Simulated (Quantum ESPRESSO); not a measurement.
## SnS: band-structure run (part 2 of 2)

SnS (Cmcm, 4 atoms in the cell); Kohn-Sham DFT of a periodic cell, PBE, spin-orbit coupling, PseudoDojo 0.4 FR PBE standard, no spin polarisation (Quantum ESPRESSO 7.5); cutoff 979.61 eV, 5×5×5 k-mesh, fermi-dirac of 0.05 eV. The structure derives from an entry of the Crystallography Open Database.

Geometry of the input (Å; fractional positions):
```
2.0740  -5.7400  0.0000
2.0740  5.7400  0.0000
0.0000  0.0000  4.1770
Sn 0.1200  0.8800  0.7500
Sn 0.8800  0.1200  0.2500
S  0.3490  0.6510  0.7500
S  0.6510  0.3490  0.2500
```

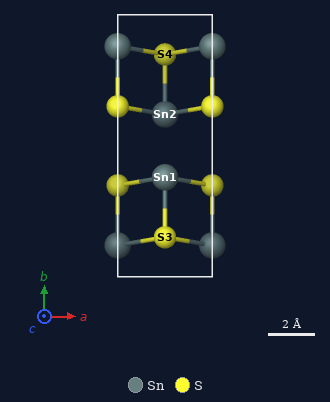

Figure 1. The structure as given in the input (ball-and-stick view of the cell 2 times as large as that of the calculation, set on its symmetry axes, along the c axis; atoms are numbered from 1 in the order of the input).

## The program's output, continued
```
   -13.8815 -13.8815 -13.8778 -13.8778 -13.8576 -13.8576 -13.8469 -13.8469
   -12.8530 -12.8530 -12.8480 -12.8480 -12.8357 -12.8357 -12.8173 -12.8173
   -12.8122 -12.8122 -12.7978 -12.7978  -4.9725  -4.9725  -3.7815  -3.7815
     1.2884   1.2884   2.0148   2.0148   3.7758   3.7758   4.0410   4.0410
     5.4323   5.4323   6.3066   6.3066   7.1098   7.1098   7.4679   7.4679
     9.7745   9.7745  10.2132  10.2132  11.4477  11.4477  12.2822  12.2822
    12.8639  12.8639  13.5069  13.5069  14.6696  14.6697  15.6521  15.6522

          k = 0.2943 0.1063 0.5845 (  6936 PWs)   bands (ev):

   -13.8802 -13.8802 -13.8789 -13.8789 -13.8534 -13.8534 -13.8490 -13.8490
   -12.8526 -12.8526 -12.8480 -12.8480 -12.8301 -12.8301 -12.8213 -12.8213
   -12.8078 -12.8078 -12.8015 -12.8015  -4.4771  -4.4771  -3.9813  -3.9813
     1.1819   1.1819   1.4908   1.4908   4.1146   4.1146   4.3638   4.3638
     5.2920   5.2920   5.8695   5.8695   6.1411   6.1411   6.7839   6.7839
    10.0025  10.0025  10.6548  10.6548  11.4931  11.4931  11.6891  11.6891
    12.6665  12.6665  13.3652  13.3652  15.8603  15.8603  16.5741  16.5742

          k = 0.5885 0.2127 0.0000 (  6924 PWs)   bands (ev):

   -13.8808 -13.8808 -13.8774 -13.8774 -13.8581 -13.8581 -13.8451 -13.8451
   -12.8525 -12.8525 -12.8471 -12.8471 -12.8356 -12.8356 -12.8162 -12.8162
   -12.8117 -12.8117 -12.7967 -12.7967  -4.5966  -4.5966  -4.0055  -4.0055
     0.3395   0.3395   1.4211   1.4211   4.6411   4.6411   5.6995   5.6995
     5.8215   5.8215   6.4319   6.4319   7.1595   7.1595   7.7279   7.7279
     9.2875   9.2875   9.6714   9.6714  10.1157  10.1157  11.0206  11.0206
    11.5592  11.5592  13.3631  13.3631  15.6430  15.6431  15.8385  15.8388

          k = 0.5885 0.2127 0.2922 (  6920 PWs)   bands (ev):

   -13.8808 -13.8808 -13.8780 -13.8780 -13.8566 -13.8566 -13.8458 -13.8458
   -12.8532 -12.8532 -12.8472 -12.8472 -12.8351 -12.8351 -12.8167 -12.8167
   -12.8103 -12.8103 -12.7979 -12.7979  -4.4497  -4.4497  -3.9508  -3.9508
     0.6188   0.6188   1.6363   1.6363   4.1162   4.1162   4.8144   4.8144
     5.2250   5.2250   6.1778   6.1778   6.3160   6.3160   7.1126   7.1126
     9.9295   9.9295  10.4281  10.4281  10.7687  10.7687  11.7233  11.7233
    12.8242  12.8242  13.3041  13.3041  15.0912  15.0912  15.7853  15.7854

          k = 0.5885 0.2127 0.5845 (  6910 PWs)   bands (ev):

   -13.8807 -13.8807 -13.8795 -13.8795 -13.8526 -13.8526 -13.8482 -13.8482
   -12.8529 -12.8529 -12.8492 -12.8492 -12.8315 -12.8315 -12.8240 -12.8240
   -12.8039 -12.8039 -12.7991 -12.7991  -4.1278  -4.1278  -3.9220  -3.9220
     1.3412   1.3412   1.9160   1.9160   3.2170   3.2170   3.9419   3.9419
     4.4862   4.4862   4.9189   4.9189   6.0063   6.0063   6.3950   6.3950
    10.5720  10.5720  11.1182  11.1182  11.7596  11.7596  12.3974  12.3974
    13.7222  13.7222  14.3052  14.3052  14.9725  14.9725  15.2828  15.2828

          k = 0.5885 0.0000 0.0000 (  6927 PWs)   bands (ev):

   -13.8810 -13.8810 -13.8773 -13.8773 -13.8581 -13.8581 -13.8453 -13.8453
   -12.8531 -12.8531 -12.8467 -12.8467 -12.8355 -12.8355 -12.8162 -12.8162
   -12.8126 -12.8126 -12.7960 -12.7960  -4.6497  -4.6497  -3.9525  -3.9525
     0.5705   0.5705   1.3028   1.3028   4.0470   4.0470   5.6310   5.6310
     6.2316   6.2316   6.4989   6.4989   7.4393   7.4393   7.6147   7.6147
     8.8910   8.8910   9.8843   9.8843  10.3191  10.3191  10.7964  10.7964
    11.6663  11.6663  14.1330  14.1330  15.2344  15.2344  15.5849  15.5858

          k = 0.5885 0.0000 0.2922 (  6928 PWs)   bands (ev):

   -13.8809 -13.8809 -13.8779 -13.8779 -13.8566 -13.8566 -13.8459 -13.8459
   -12.8531 -12.8531 -12.8475 -12.8475 -12.8351 -12.8351 -12.8162 -12.8162
   -12.8104 -12.8104 -12.7980 -12.7980  -4.4961  -4.4961  -3.9084  -3.9084
     0.8253   0.8253   1.5664   1.5664   4.1099   4.1099   4.1961   4.1961
     5.4080   5.4080   6.2737   6.2737   6.5789   6.5789   7.0489   7.0489
     9.7156   9.7156   9.9525   9.9525  11.1906  11.1906  12.3991  12.3991
    12.9497  12.9497  13.5532  13.5532  14.3124  14.3124  15.4711  15.4711

          k = 0.5885 0.0000 0.5845 (  6899 PWs)   bands (ev):

   -13.8806 -13.8806 -13.8793 -13.8793 -13.8528 -13.8528 -13.8482 -13.8482
   -12.8537 -12.8537 -12.8486 -12.8486 -12.8313 -12.8313 -12.8226 -12.8226
   -12.8061 -12.8061 -12.7984 -12.7984  -4.1520  -4.1520  -3.9101  -3.9101
     1.4712   1.4712   2.0096   2.0096   3.1322   3.1322   3.8384   3.8384
     4.7358   4.7358   5.0246   5.0246   5.4741   5.4741   6.1027   6.1027
    10.8388  10.8388  11.3876  11.3876  12.2871  12.2871  12.5460  12.5460
    13.7597  13.7597  13.9925  13.9925  14.4379  14.4379  15.0089  15.0089

          k = 0.8828 0.1063 0.0000 (  6936 PWs)   bands (ev):

   -13.8803 -13.8803 -13.8779 -13.8779 -13.8581 -13.8581 -13.8449 -13.8449
   -12.8528 -12.8528 -12.8469 -12.8469 -12.8346 -12.8346 -12.8159 -12.8159
   -12.8126 -12.8126 -12.7969 -12.7969  -4.4811  -4.4811  -4.1193  -4.1193
     0.0122   0.0122   1.7045   1.7045   5.1051   5.1051   5.8109   5.8109
     5.8716   5.8716   6.2903   6.2903   6.8396   6.8396   7.9168   7.9168
     9.1554   9.1554   9.5167   9.5167  10.3348  10.3348  10.3825  10.3825
    11.3725  11.3725  13.8146  13.8146  15.2999  15.2999  15.9277  15.9277

          k = 0.8828 0.1063 0.2922 (  6918 PWs)   bands (ev):

   -13.8806 -13.8806 -13.8784 -13.8784 -13.8565 -13.8565 -13.8455 -13.8455
   -12.8527 -12.8527 -12.8477 -12.8477 -12.8346 -12.8346 -12.8171 -12.8171
   -12.8102 -12.8102 -12.7977 -12.7977  -4.3499  -4.3499  -4.0431  -4.0431
     0.3160   0.3160   1.8369   1.8369   4.1188   4.1188   5.1926   5.1926
     5.4508   5.4508   5.8899   5.8899   6.3964   6.3964   7.1852   7.1852
     9.2647   9.2647  10.6996  10.6996  11.0170  11.0170  11.4429  11.4429
    12.6931  12.6931  13.4847  13.4847  14.6311  14.6311  14.9631  14.9631

          k = 0.8828 0.1063 0.5845 (  6911 PWs)   bands (ev):

   -13.8811 -13.8811 -13.8794 -13.8794 -13.8524 -13.8524 -13.8479 -13.8479
   -12.8526 -12.8526 -12.8493 -12.8493 -12.8321 -12.8321 -12.8246 -12.8246
   -12.8043 -12.8043 -12.7975 -12.7975  -4.0787  -4.0787  -3.9510  -3.9510
     1.1409   1.1409   1.8640   1.8640   3.1628   3.1628   3.6861   3.6861
     4.7114   4.7114   5.4983   5.4983   6.3070   6.3070   6.4522   6.4522
     9.8013   9.8013  10.9178  10.9178  12.2424  12.2424  12.6072  12.6072
    13.6251  13.6251  14.0688  14.0688  14.2106  14.2106  14.5761  14.5761

          k =-0.2943-0.3190 0.0000 (  6920 PWs)   bands (ev):

   -13.8813 -13.8813 -13.8782 -13.8782 -13.8594 -13.8594 -13.8458 -13.8458
   -12.8521 -12.8521 -12.8497 -12.8497 -12.8359 -12.8359 -12.8180 -12.8180
   -12.8124 -12.8124 -12.7970 -12.7970  -5.0437  -5.0437  -3.9312  -3.9312
     0.6156   0.6156   2.6454   2.6454   4.6666   4.6666   5.0518   5.0518
     5.3069   5.3069   6.1835   6.1835   6.8373   6.8373   7.2718   7.2718
    10.0718  10.0718  10.6234  10.6234  11.0837  11.0837  11.8037  11.8037
    12.7966  12.7966  13.2810  13.2810  13.6347  13.6347  15.4185  15.4185

          k =-0.2943-0.3190 0.2922 (  6930 PWs)   bands (ev):

   -13.8811 -13.8811 -13.8785 -13.8785 -13.8574 -13.8574 -13.8462 -13.8462
   -12.8523 -12.8523 -12.8485 -12.8485 -12.8355 -12.8355 -12.8169 -12.8169
   -12.8124 -12.8124 -12.7978 -12.7978  -4.8598  -4.8598  -3.9067  -3.9067
     0.6378   0.6378   2.2416   2.2416   4.0797   4.0797   4.9584   4.9584
     5.3189   5.3189   6.3550   6.3550   7.0169   7.0169   7.4780   7.4780
     9.6822   9.6822  10.4394  10.4394  10.7384  10.7384  11.7006  11.7006
    12.4931  12.4931  13.5038  13.5038  14.7730  14.7730  15.7782  15.7782

          k =-0.2943-0.3190 0.5845 (  6918 PWs)   bands (ev):

   -13.8808 -13.8808 -13.8793 -13.8793 -13.8527 -13.8527 -13.8484 -13.8484
   -12.8512 -12.8512 -12.8487 -12.8487 -12.8318 -12.8318 -12.8243 -12.8243
   -12.8050 -12.8050 -12.7996 -12.7996  -4.4088  -4.4088  -4.0045  -4.0045
     0.7370   0.7370   1.3182   1.3182   4.0941   4.0941   4.9608   4.9608
     5.4904   5.4904   6.0918   6.0918   6.5306   6.5306   7.2206   7.2206
     9.6621   9.6621  10.2179  10.2179  11.0570  11.0570  11.8583  11.8583
    12.1156  12.1156  13.3332  13.3332  15.0745  15.0745  15.4235  15.4235

          k = 0.0000-0.2127 0.0000 (  6921 PWs)   bands (ev):

   -13.8824 -13.8824 -13.8780 -13.8780 -13.8601 -13.8601 -13.8467 -13.8467
   -12.8522 -12.8522 -12.8514 -12.8514 -12.8371 -12.8371 -12.8206 -12.8206
   -12.8122 -12.8122 -12.7952 -12.7952  -5.3226  -5.3226  -3.8389  -3.8389
     1.3331   1.3331   3.3396   3.3396   3.9939   3.9939   4.6436   4.6436
     4.8466   4.8466   6.0146   6.0146   6.1738   6.1738   7.4871   7.4871
    11.0487  11.0487  11.6544  11.6544  11.8370  11.8370  12.1059  12.1059
    13.4925  13.4925  13.8761  13.8761  13.9564  13.9564  14.0347  14.0347

          k = 0.0000-0.2127 0.2922 (  6939 PWs)   bands (ev):

   -13.8817 -13.8817 -13.8783 -13.8783 -13.8580 -13.8580 -13.8471 -13.8471
   -12.8529 -12.8529 -12.8490 -12.8490 -12.8358 -12.8358 -12.8181 -12.8181
   -12.8125 -12.8125 -12.7975 -12.7975  -5.1198  -5.1198  -3.8485  -3.8485
     0.9994   0.9994   2.4417   2.4417   4.0040   4.0040   5.0956   5.0956
     5.3198   5.3198   6.2064   6.2064   6.6175   6.6175   7.4061   7.4061
    10.2736  10.2736  11.0607  11.0607  11.5219  11.5219  11.8598  11.8598
    12.4233  12.4233  13.4155  13.4155  13.6012  13.6012  15.1622  15.1622

          k = 0.0000-0.2127 0.5845 (  6937 PWs)   bands (ev):

   -13.8803 -13.8803 -13.8791 -13.8791 -13.8533 -13.8533 -13.8490 -13.8490
   -12.8513 -12.8513 -12.8488 -12.8488 -12.8302 -12.8302 -12.8219 -12.8219
   -12.8072 -12.8072 -12.8014 -12.8014  -4.5976  -4.5976  -4.0597  -4.0597
     0.6960   0.6960   1.2498   1.2498   4.5779   4.5779   5.4275   5.4275
     5.8139   5.8139   6.3698   6.3698   7.0246   7.0246   7.7103   7.7103
     9.1951   9.1951  10.0521  10.0521  10.2610  10.2610  10.7392  10.7392
    12.1228  12.1228  12.7499  12.7499  15.9091  15.9091  16.8944  16.8967

          k = 1.1771 0.0000 0.0000 (  6926 PWs)   bands (ev):

   -13.8803 -13.8803 -13.8792 -13.8792 -13.8594 -13.8594 -13.8453 -13.8453
   -12.8522 -12.8522 -12.8497 -12.8497 -12.8347 -12.8347 -12.8183 -12.8183
   -12.8116 -12.8116 -12.7984 -12.7984  -4.9432  -4.9432  -4.0576  -4.0576
     0.3688   0.3688   2.7986   2.7986   4.9066   4.9066   5.2185   5.2185
     5.9125   5.9125   6.0019   6.0019   6.9379   6.9379   7.1234   7.1234
     9.0125   9.0125  10.3738  10.3738  11.1580  11.1580  11.8566  11.8566
    12.9576  12.9576  13.2750  13.2750  13.3592  13.3592  15.4824  15.4825

          k = 1.1771 0.0000 0.2922 (  6916 PWs)   bands (ev):

   -13.8806 -13.8806 -13.8792 -13.8792 -13.8573 -13.8573 -13.8458 -13.8458
   -12.8517 -12.8517 -12.8491 -12.8491 -12.8352 -12.8352 -12.8166 -12.8166
   -12.8128 -12.8128 -12.7977 -12.7977  -4.7703  -4.7703  -4.0051  -4.0051
     0.3961   0.3961   2.2882   2.2882   4.0167   4.0167   5.4726   5.4726
     5.9880   5.9880   6.1849   6.1849   7.0588   7.0588   7.2659   7.2659
     9.3031   9.3031   9.8465   9.8465  10.9309  10.9309  11.4496  11.4496
    12.9453  12.9453  13.6675  13.6675  14.1452  14.1452  15.7263  15.7265

          k = 1.1771 0.0000 0.5845 (  6924 PWs)   bands (ev):

   -13.8811 -13.8811 -13.8795 -13.8795 -13.8524 -13.8524 -13.8479 -13.8479
   -12.8510 -12.8510 -12.8483 -12.8483 -12.8328 -12.8328 -12.8257 -12.8257
   -12.8043 -12.8043 -12.7980 -12.7980  -4.3578  -4.3578  -4.0273  -4.0273
     0.5336   0.5336   1.2049   1.2049   4.0175   4.0175   4.9993   4.9993
     6.0105   6.0105   6.4416   6.4416   6.9176   6.9176   7.3838   7.3838
     8.8856   8.8856   9.7241   9.7241  11.3556  11.3556  11.6872  11.6872
    12.7943  12.7943  12.9809  12.9809  14.1804  14.1804  14.5453  14.5454

          k = 0.0000-0.4253 0.0000 (  6918 PWs)   bands (ev):

   -13.8811 -13.8811 -13.8793 -13.8793 -13.8602 -13.8602 -13.8459 -13.8459
   -12.8521 -12.8521 -12.8517 -12.8517 -12.8356 -12.8356 -12.8192 -12.8192
   -12.8109 -12.8109 -12.7985 -12.7985  -5.1685  -5.1685  -4.0647  -4.0647
     0.8713   0.8713   3.4240   3.4240   4.6295   4.6295   4.8967   4.8967
     5.6158   5.6158   5.8467   5.8467   6.2958   6.2958   7.4571   7.4571
     9.0816   9.0816  11.4035  11.4035  11.8357  11.8357  12.5290  12.5290
    12.7399  12.7399  13.3361  13.3361  14.3854  14.3854  15.0590  15.0590

          k = 0.0000-0.4253 0.2922 (  6929 PWs)   bands (ev):

   -13.8810 -13.8810 -13.8795 -13.8795 -13.8578 -13.8578 -13.8462 -13.8462
   -12.8522 -12.8522 -12.8495 -12.8495 -12.8357 -12.8357 -12.8160 -12.8160
   -12.8137 -12.8137 -12.7977 -12.7977  -4.9802  -4.9802  -4.0210  -4.0210
     0.5755   0.5755   2.3717   2.3717   4.9067   4.9067   5.0336   5.0336
     5.7363   5.7363   6.4098   6.4098   6.8925   6.8925   7.4992   7.4992
     9.4303   9.4303   9.7394   9.7394  11.4260  11.4260  12.2350  12.2350
    12.4891  12.4891  13.4611  13.4611  14.0767  14.0767  15.0344  15.0349

          k = 0.0000-0.4253 0.5845 (  6912 PWs)   bands (ev):

   -13.8806 -13.8806 -13.8800 -13.8800 -13.8526 -13.8526 -13.8481 -13.8481
   -12.8506 -12.8506 -12.8485 -12.8485 -12.8324 -12.8324 -12.8250 -12.8250
   -12.8046 -12.8046 -12.7987 -12.7987  -4.5121  -4.5121  -4.0934  -4.0934
     0.3331   0.3331   0.9808   0.9808   5.6115   5.6115   5.7015   5.7015
     6.1846   6.1846   6.3970   6.3970   6.8646   6.8646   7.6251   7.6251
     9.0827   9.0827  10.2434  10.2434  10.4814  10.4814  10.8989  10.8989
    11.2139  11.2139  12.1198  12.1198  15.8046  15.8047  15.8282  15.8283

     the Fermi energy is     8.3917 ev

!    total energy              =    -359.34555003 Ry
     estimated scf accuracy    <          5.1E-10 Ry
     smearing contrib. (-TS)   =      -0.00000040 Ry
     internal energy E=F+TS    =    -359.34554963 Ry

     The total energy is F=E-TS. E is the sum of the following terms:
     one-electron contribution =    -114.53806063 Ry
     hartree contribution      =      80.73955804 Ry
     xc contribution           =    -100.67341835 Ry
     ewald contribution        =    -224.87362870 Ry

     convergence has been achieved in  10 iterations

     Forces acting on atoms (cartesian axes, Ry/au):

     atom    1 type  1   force =    -0.00000000   -0.01526009    0.00000000
     atom    2 type  1   force =     0.00000000    0.01526009    0.00000000
     atom    3 type  2   force =    -0.00000000    0.00072051    0.00000000
     atom    4 type  2   force =     0.00000000   -0.00072051    0.00000000

     Total force =     0.021605     Total SCF correction =     0.000141

     Computing stress (Cartesian axis) and pressure

          total   stress  (Ry/bohr**3)                   (kbar)     P=      -12.75
  -0.00012061  -0.00000000   0.00000000          -17.74       -0.00        0.00
  -0.00000000  -0.00001428   0.00000000           -0.00       -2.10        0.00
   0.00000000   0.00000000  -0.00012514            0.00        0.00      -18.41

=------------------------------------------------------------------------------=
   JOB DONE.
=------------------------------------------------------------------------------=
```

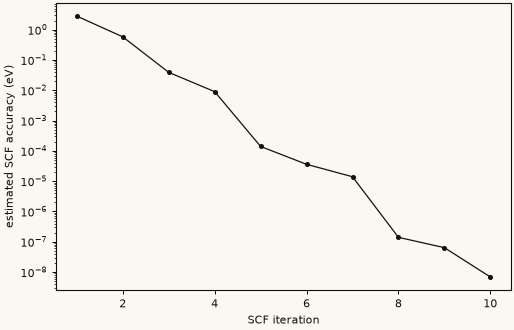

Figure 2. Convergence of the self-consistent field: estimated SCF accuracy against the iteration. The field takes 10 iterations in all.

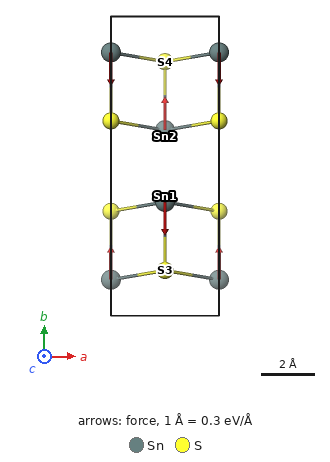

Figure 3. Forces on the atoms as red arrows (ball-and-stick view of the cell 2 times as large as that of the calculation, set on its symmetry axes, along the c axis; atoms are numbered from 1 in the order of the input); the smallest are left out. The largest act on Sn1, Sn2 (0.39 eV/Å). The geometry is not a stationary point of this energy.

Time and hardware: the PBE band structure with spin-orbit coupling behind this (4 atoms in its input) took 17 min (wall time) on one thread of Arm Neoverse V2. The host was shared with other jobs, which can slow a run.
